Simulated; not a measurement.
# NbO2: which magnetic state does the SCF reach?

How much does the result for NbO2 depend on the starting moments? The same cell is run from several starts. The cell (6 atoms) is NbO₂ in the measured crystal structure (space group P4_2/mnm). Source: COD entry 1548821, which need not be the ambient phase.

The COD cell was measured well above room temperature, so it is larger than a cold one.

Computed with an electronic-structure code (DFT LDA, PAW, plane waves, scalar-relativistic, unless a step's input says otherwise).

## Step 1: The structure to begin with

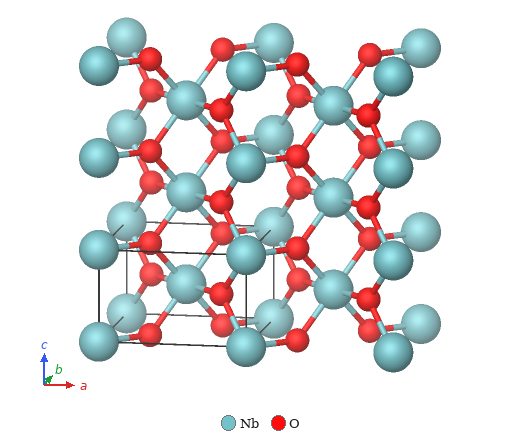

The starting structure, seen slightly off an axis (niobium teal, oxygen red). 2×1×3 cells are drawn. Atoms on the faces are drawn again on the opposite ones.

As a file:

```cif
data_structure
_symmetry_space_group_name_H-M 'P 1'
_symmetry_Int_Tables_number 1
_cell_length_a 4.8463
_cell_length_b 4.8463
_cell_length_c 3.0315
_cell_angle_alpha 90.000
_cell_angle_beta 90.000
_cell_angle_gamma 90.000
_cell_volume 71.20
loop_
_atom_site_label
_atom_site_type_symbol
_atom_site_fract_x
_atom_site_fract_y
_atom_site_fract_z
_atom_site_occupancy
Nb1 Nb 0.00000 0.00000 0.00000 1
Nb2 Nb 0.50000 0.50000 0.50000 1
O1 O 0.29240 0.29240 0.00000 1
O2 O 0.20760 0.79240 0.50000 1
O3 O 0.70760 0.70760 0.00000 1
O4 O 0.79240 0.20760 0.50000 1
```

Atoms are counted from 1 in the order of input.yaml (O6 and so on).

Planned first: parallel moments, plain SCF; opposed moments +-, plain SCF; no spin polarisation; spin on, no moments given (the program may seed its own), plain SCF. Further starts follow from what these give.

“Plain SCF” means no search for lower states. Ends within 0.2 meV/atom and 0.1 μB count as one state.

Moments by site are taken inside atomic spheres; the rest lies between them.

## Step 2: Parallel moments, plain SCF

Input file input.yaml:

```yaml
crystal:
  lattice:
    - [4.8463, 0.0, 0.0]
    - [0.0, 4.8463, 0.0]
    - [0.0, 0.0, 3.0315]
  atoms:
    - { symbol: Nb, position: [0.0, 0.0, 0.0], spin: 1.0 }
    - { symbol: Nb, position: [0.5, 0.5, 0.5], spin: 1.0 }
    - { symbol: O, position: [0.2924, 0.2924, 0.0] }
    - { symbol: O, position: [0.2076, 0.7924, 0.5] }
    - { symbol: O, position: [0.7076, 0.7076, 0.0] }
    - { symbol: O, position: [0.7924, 0.2076, 0.5] }
magnetization:
  spin_polarized: true
hamiltonian:
  xc: lda
  pseudopotentials: { kind: paw }
basis:
  ecutwfc: 420
kpoints:
  mp_grid: { grid: [5, 5, 7] }
scf:
  occupations: { method: fermi_dirac, width: 0.03 }
  lower_state_search: "off"
output:
  forces: true
  stress: true
```

The log of the run (excerpt; [...] marks lines left out):

```text
[...]
Pseudopotentials: kind: paw
Pseudopotential: Nb, paw, valence charge 13, recommended cutoff 420 eV (normal), Nb.paw
Pseudopotential: O, paw, valence charge 6, recommended cutoff 420 eV (normal), O.paw
Functional definition: SPW92
[...]
Crystal: 6 atoms, lattice volume = 71.200 Å³
Basis set: ecut = 420 eV, 1375 PW (Γ)
Bands: 32, of which v1, the nominal top of the filled ones, is band 25 counted from 1 (24 counted from 0)
Symmetry: 16 space group operations
Space group: P42/mnm (ITA 136), of the structure as read, at distance tolerance 4.1e-5 Å
Magnetic group: BNS 136.495 (UNI 1155), of the structure as read, at distance tolerance 4.1e-5 Å
k-points: 24 of 175
[...]
Starting moments: Σ|m| = 2 μB on 2 of 6 sites
[...]
SCF iter   1: F=—  HF=-11112.154700 eV  |F-HF|=—  |Δ(HF+E_count)|=         —  Δρ=4.35e-2 (↑4.35e-2 ↓4.13e-2)  dr2=3.06e0  dr2_m=4.11e-1  M=0.874 μB ∫|m|=0.935 μB  β_m=0.30  ethr=3.10e-3  ⟨swp⟩=6.1  Hψ=6452  notcnv=0
[...]
spin=Collinear: Kerker preconditioning applied to the charge; magnetization (m = ρ↑ − ρ↓) channel mixes plain (no charge-response kernel on spin).
[...]
spin-set hold released at iteration 8 (site moments contracting): the magnetisation degrees of freedom join the quasi-Newton model from the next iteration; the mixer history was flushed
[...]
SCF iter  16: F=-11111.699370 eV  HF=-11111.699370 eV  |F-HF|=3.64e-12  |Δ(HF+E_count)|=  2.20e-10  Δρ=1.28e-7 (↑1.04e-7 ↓1.28e-7)  dr2=4.68e-11  dr2_m=2.76e-12  M=0.000 μB ∫|m|=0.000 μB  ethr=1.00e-12  ⟨swp⟩=1.0  Hψ=4051  notcnv=0
WARN: the starting moments were not kept: the SCF closed with an absolute magnetisation of 3.5e-6 μB, where they sum to 2 μB in size (2 sites). That is at most 0.1 of that sum. Measured as dr2_m measures the in/out step, that magnetisation stands 1.4e-12 eV from none, at or under the [...]
SCF converged after 16 iterations
Magnetization: 0.0000 μB (25.0000 up, 25.0000 down)
Absolute magnetization: 0.0000 μB (∫|ρ↑−ρ↓|, with the PAW one-centre terms)
Spin contamination: 0.0000 ħ² per cell (⟨S²⟩ above its minimum at these occupations)
Per-site moments (μB) at R_I (Å): [(7.692862447188422e-7, 0.826659409939655), (7.692862448021071e-7, 0.826659409939655), (-7.248995593661463e-8, 0.826659409939655), (-7.248995588022484e-8, 0.826659409939655), (-7.248995584706507e-8, 0.826659409939655), (-7.248995593755342e-8, 0.826659409939655)]
Free energy (F): -11111.699370 eV
[...]
E sigma→0 (E₀):  -11111.694569 eV
Entropy (-TS):   -0.009602 eV (-1.600 meV/atom)
Fermi energy:    12.527569 eV
[...]
--- Forces (eV/Å), atoms counted from 1 ---
  atom   1  Nb     0.00000000     0.00000000     0.00000000
  atom   2  Nb     0.00000000    -0.00000000     0.00000000
  atom   3  O      0.21277425     0.21277425     0.00000000
  atom   4  O     -0.21277425     0.21277425     0.00000000
  atom   5  O     -0.21277425    -0.21277425     0.00000000
  atom   6  O      0.21277425    -0.21277425     0.00000000
[...]
--- Stress (GPa, compression-positive) ---
       -5.480714       0.000000       0.000000
        0.000000      -5.480714       0.000000
        0.000000       0.000000     -17.258706
  P = ⅓ Tr σ = -9.4067 GPa (-94.067 kbar)
```

Wall time 2.9 s (2 threads of an x86-64 CPU, shared host); peak memory 0.42 GiB.

The state reached is non-magnetic, no gap on the k-mesh.

## Step 3: Opposed moments +-, plain SCF

Changes to input.yaml since step 2:

```diff
@@ -7,3 +7,3 @@
     - { symbol: Nb, position: [0.0, 0.0, 0.0], spin: 1.0 }
-    - { symbol: Nb, position: [0.5, 0.5, 0.5], spin: 1.0 }
+    - { symbol: Nb, position: [0.5, 0.5, 0.5], spin: -1.0 }
     - { symbol: O, position: [0.2924, 0.2924, 0.0] }
```

The log of the run (excerpt; [...] marks lines left out):

```text
[... 10 lines as in an earlier run ...]
Symmetry: 8 space group operations
Space group: Cmmm (ITA 65), of the structure as read, at distance tolerance 4.1e-5 Å
Magnetic group: BNS 136.498 (UNI 1158), of the structure as read, at distance tolerance 4.1e-5 Å
k-points: 36 of 175
[... 8 lines as in an earlier run ...]
Starting moments: Σ|m| = 2 μB on 2 of 6 sites
Starting magnetic order: altermagnet, d-wave, planar spin-momentum locking; spin-degenerate planes through Γ normal to [0 1 0], [1 0 0] of the run's lattice
[... 2 lines as in an earlier run ...]
SCF iter   1: F=—  HF=-11112.106449 eV  |F-HF|=—  |Δ(HF+E_count)|=         —  Δρ=4.57e-2 (↑4.57e-2 ↓4.57e-2)  dr2=3.11e0  dr2_m=5.79e-1  M=-0.000 μB ∫|m|=0.475 μB  β_m=0.30  ethr=3.10e-3  ⟨swp⟩=6.1  Hψ=9619  notcnv=0
[...]
[... 1 line as in an earlier run ...]
[...]
spin-set hold released at iteration 7 (site moments contracting): the magnetisation degrees of freedom join the quasi-Newton model from the next iteration; the mixer history was flushed
[...]
WARN: the starting moments were not kept: the SCF closed with an absolute magnetisation of 5.8e-7 μB, where they sum to 2 μB in size (2 sites). That is at most 0.1 of that sum. Measured as dr2_m measures the in/out step, that magnetisation stands 5.3e-14 eV from none, at or under the [...]
SCF converged after 15 iterations
Magnetization: -0.0000 μB (25.0000 up, 25.0000 down)
Absolute magnetization: 0.0000 μB (∫|ρ↑−ρ↓|, with the PAW one-centre terms)
Spin contamination: 0.0000 ħ² per cell (⟨S²⟩ above its minimum at these occupations)
Per-site moments (μB) at R_I (Å): [(4.11258827718908e-8, 0.826659409939655), (-3.327140347872649e-8, 0.826659409939655), (-5.8501324252499376e-8, 0.826659409939655), (4.984234316291248e-8, 0.826659409939655), (-5.85013242872353e-8, 0.826659409939655), (4.9842343157512186e-8, 0.826659409939655)]
Free energy (F): -11111.699370 eV
[...]
E sigma→0 (E₀):  -11111.694569 eV
Entropy (-TS):   -0.009602 eV (-1.600 meV/atom)
Fermi energy:    12.527572 eV
[... 29 lines left out: energy terms, forces, stress ...]
```

Run time: 3.9 s. Hardware: 2 threads of an x86-64 CPU, shared host; peak memory 0.46 GiB.

The run ends in the same state as step 2 (non-magnetic); it took 15 iterations.

## Step 4: No spin polarisation

Changes to input.yaml since step 3:

```diff
@@ -6,4 +6,4 @@
   atoms:
-    - { symbol: Nb, position: [0.0, 0.0, 0.0], spin: 1.0 }
-    - { symbol: Nb, position: [0.5, 0.5, 0.5], spin: -1.0 }
+    - { symbol: Nb, position: [0.0, 0.0, 0.0] }
+    - { symbol: Nb, position: [0.5, 0.5, 0.5] }
     - { symbol: O, position: [0.2924, 0.2924, 0.0] }
@@ -12,4 +12,2 @@
     - { symbol: O, position: [0.7924, 0.2076, 0.5] }
-magnetization:
-  spin_polarized: true
 hamiltonian:
```

The log of the run (excerpt; [...] marks lines left out):

```text
[... 9 lines as in an earlier run ...]
Bands: 31, of which v1, the nominal top of the filled ones, is band 25 counted from 1 (24 counted from 0)
[... 10 lines as in an earlier run ...]
[...]
[... 2 lines as in an earlier run ...]
SCF iter   1: F=—  HF=-11111.743407 eV  |F-HF|=—  |Δ(HF+E_count)|=         —  Δρ=1.78e-2  dr2=1.74e-1  ethr=1.77e-3  ⟨swp⟩=6.1  Hψ=3196  notcnv=0
[...]
SCF iter   6: F=-11111.699370 eV  HF=-11111.699370 eV  |F-HF|=1.92e-8  |Δ(HF+E_count)|=   3.70e-7  Δρ=8.39e-6  dr2=3.33e-8  ethr=2.00e-10  ⟨swp⟩=5.0  Hψ=2681  notcnv=0
[...]
SCF converged after 6 iterations
Free energy (F): -11111.699370 eV
[...]
E sigma→0 (E₀):  -11111.694569 eV
Entropy (-TS):   -0.009602 eV (-1.600 meV/atom)
Fermi energy:    12.527636 eV
[... 29 lines left out: energy terms, forces, stress ...]
```

Run time: 0.91 s. Hardware: 2 threads of an x86-64 CPU, shared host; peak memory 0.4 GiB.

This is the state of step 2 again (non-magnetic), after 6 iterations.

## Step 5: Spin on, no moments given (the program may seed its own), plain SCF

Changes to input.yaml since step 4:

```diff
@@ -25 +25,3 @@
   stress: true
+magnetization:
+  spin_polarized: true
```

The log of the run (excerpt; [...] marks lines left out):

```text
band count auto-derived: 34 (N_el = 50.0; filled up to band 25; 31 by the electrons, moments and atoms)
[... 9 lines as in an earlier run ...]
Bands: 34, of which v1, the nominal top of the filled ones, is band 25 counted from 1 (24 counted from 0)
[... 13 lines as in an earlier run ...]
SCF iter   1: F=—  HF=-11112.324583 eV  |F-HF|=—  |Δ(HF+E_count)|=         —  Δρ=3.45e-2 (↑3.45e-2 ↓3.45e-2)  dr2=3.09e0  dr2_m=0.00e0  M=0.000 μB ∫|m|=0.000 μB  β_m=0.30  ethr=3.10e-3  ⟨swp⟩=6.0  Hψ=3341  notcnv=0
[...]
[... 1 line as in an earlier run ...]
[...]
SCF iter  12: F=-11111.699370 eV  HF=-11111.699370 eV  |F-HF|=1.54e-9  |Δ(HF+E_count)|=   4.36e-8  Δρ=2.32e-6 (↑2.32e-6 ↓2.32e-6)  dr2=1.44e-8  dr2_m=0.00e0  M=0.000 μB ∫|m|=0.000 μB  ethr=2.00e-10  ⟨swp⟩=4.0  Hψ=2433  notcnv=0
[...]
this state was not tested for a lower state beside it, because too few of the mixer's solves of this state at the end of the SCF gave a reading for the test (the SCF was short, the solves that were read can be of a state that the SCF has left, the mixer's history had been emptied shortly [...]
SCF converged after 12 iterations
Magnetization: 0.0000 μB (25.0000 up, 25.0000 down)
Absolute magnetization: 0.0000 μB (∫|ρ↑−ρ↓|)
Spin contamination: 0.0000 ħ² per cell (⟨S²⟩ above its minimum at these occupations)
Per-site moments (μB) at R_I (Å): [(0.0, 0.826659409939655), (0.0, 0.826659409939655), (0.0, 0.826659409939655), (0.0, 0.826659409939655), (0.0, 0.826659409939655), (0.0, 0.826659409939655)]
Free energy (F): -11111.699370 eV
[...]
E sigma→0 (E₀):  -11111.694569 eV
Entropy (-TS):   -0.009602 eV (-1.600 meV/atom)
Fermi energy:    12.527591 eV
[... 29 lines left out: energy terms, forces, stress ...]
```

It took 1.9 s on 2 threads of an x86-64 CPU, shared host; peak memory 0.42 GiB.

The run ends in the same state as step 2 (non-magnetic); it took 12 iterations.

## Step 6: Parallel moments scaled by 1.5, plain SCF

Changes to input.yaml since step 5:

```diff
@@ -6,4 +6,4 @@
   atoms:
-    - { symbol: Nb, position: [0.0, 0.0, 0.0] }
-    - { symbol: Nb, position: [0.5, 0.5, 0.5] }
+    - { symbol: Nb, position: [0.0, 0.0, 0.0], spin: 1.5 }
+    - { symbol: Nb, position: [0.5, 0.5, 0.5], spin: 1.5 }
     - { symbol: O, position: [0.2924, 0.2924, 0.0] }
@@ -12,2 +12,4 @@
     - { symbol: O, position: [0.7924, 0.2076, 0.5] }
+magnetization:
+  spin_polarized: true
 hamiltonian:
@@ -25,3 +27 @@
   stress: true
-magnetization:
-  spin_polarized: true
```

The log of the run (excerpt; [...] marks lines left out):

```text
[... 9 lines as in an earlier run ...]
Bands: 33, of which v1, the nominal top of the filled ones, is band 25 counted from 1 (24 counted from 0)
[... 12 lines as in an earlier run ...]
Starting moments: Σ|m| = 3 μB on 2 of 6 sites
[... 2 lines as in an earlier run ...]
SCF iter   1: F=—  HF=-11111.925412 eV  |F-HF|=—  |Δ(HF+E_count)|=         —  Δρ=5.30e-2 (↑5.30e-2 ↓5.01e-2)  dr2=3.00e0  dr2_m=9.93e-1  M=1.157 μB ∫|m|=1.275 μB  β_m=0.30  ethr=3.10e-3  ⟨swp⟩=6.1  Hψ=6671  notcnv=0
[...]
[... 1 line as in an earlier run ...]
[...]
spin-set hold released at iteration 8 (site moments contracting): the magnetisation degrees of freedom join the quasi-Newton model from the next iteration; the mixer history was flushed
[...]
SCF iter  17: F=-11111.699370 eV  HF=-11111.699370 eV  |F-HF|=1.82e-11  |Δ(HF+E_count)|=   1.46e-9  Δρ=3.56e-7 (↑3.56e-7 ↓2.89e-7)  dr2=1.57e-10  dr2_m=4.42e-11  M=-0.000 μB ∫|m|=0.000 μB  ethr=2.24e-12  ⟨swp⟩=1.0  Hψ=4454  notcnv=0
WARN: the starting moments were not kept: the SCF closed with an absolute magnetisation of 1.4e-5 μB, where they sum to 3 μB in size (2 sites). That is at most 0.1 of that sum. Measured as dr2_m measures the in/out step, that magnetisation stands 2.8e-11 eV from none, at or under the [...]
SCF converged after 17 iterations
Magnetization: -0.0000 μB (25.0000 up, 25.0000 down)
Absolute magnetization: 0.0000 μB (∫|ρ↑−ρ↓|, with the PAW one-centre terms)
Spin contamination: 0.0000 ħ² per cell (⟨S²⟩ above its minimum at these occupations)
Per-site moments (μB) at R_I (Å): [(-3.445663992838303e-6, 0.826659409939655), (-3.445663992831671e-6, 0.826659409939655), (-2.0265818877565936e-8, 0.826659409939655), (-2.0265818919118352e-8, 0.826659409939655), (-2.0265818909627364e-8, 0.826659409939655), (-2.0265818977008395e-8, [...]
Free energy (F): -11111.699370 eV
[...]
E sigma→0 (E₀):  -11111.694569 eV
Entropy (-TS):   -0.009602 eV (-1.600 meV/atom)
Fermi energy:    12.527566 eV
[... 29 lines left out: energy terms, forces, stress ...]
```

It took 3.5 s on 2 threads of an x86-64 CPU, shared host; peak memory 0.42 GiB.

This is the state of step 2 again (non-magnetic), after 17 iterations.

## Step 7: Comparing the starts

| step | iterations | state | moments of Nb1 Nb2 (μB) | total (μB) | gap (eV) | pressure (GPa) | above lowest (meV/atom) |
| --- | --- | --- | --- | --- | --- | --- | --- |
| 2 | 16 | 1 | 0.00 0.00 | 0.00 | none | -9.4 | 0.0 |
| 3 | 15 | 1 | 0.00 0.00 | 0.00 | none | -9.4 | 0.0 |
| 4 | 6 | 1 | 0.00 0.00 | 0.00 | none | -9.4 | 0.0 |
| 5 | 12 | 1 | 0.00 0.00 | 0.00 | none | -9.4 | 0.0 |
| 6 | 17 | 1 | 0.00 0.00 | 0.00 | none | -9.4 | 0.0 |

States are numbered from the lowest. Starts by step: 2 parallel moments, plain SCF; 3 opposed moments +-, plain SCF; 4 no spin polarisation; 5 spin on, no moments given (the program may seed its own), plain SCF; 6 parallel moments scaled by 1.5, plain SCF.

The 5 runs of this session took 13 s in all, from 0.91 s to 3.9 s each.

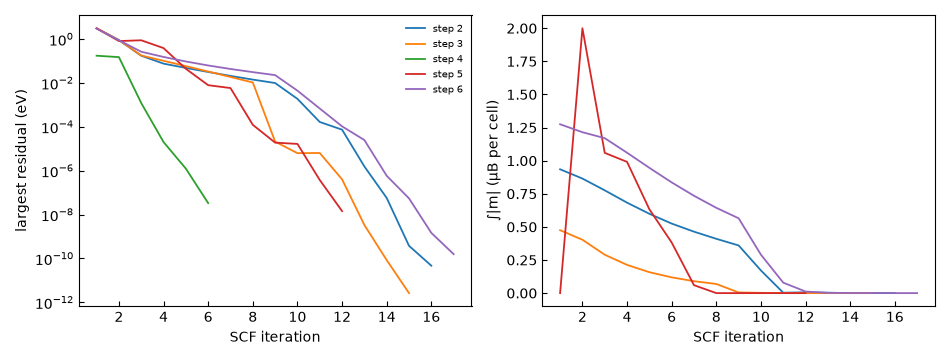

Residual and absolute moment along the iterations.

## Step 8: Summary of results

```
         quantity                    value
  distinct states  1 from 5 converged runs
     lowest state             non-magnetic
     total moment         0.00 μB per cell
gap on the k-mesh                     none
         pressure                 -9.4 GPa
    largest force               0.301 eV/Å
```

The 5 converged runs end in 1 distinct state. Spin polarisation gains nothing here: every starting moment dies out. These are lowest states among those tried, not proven ground states.
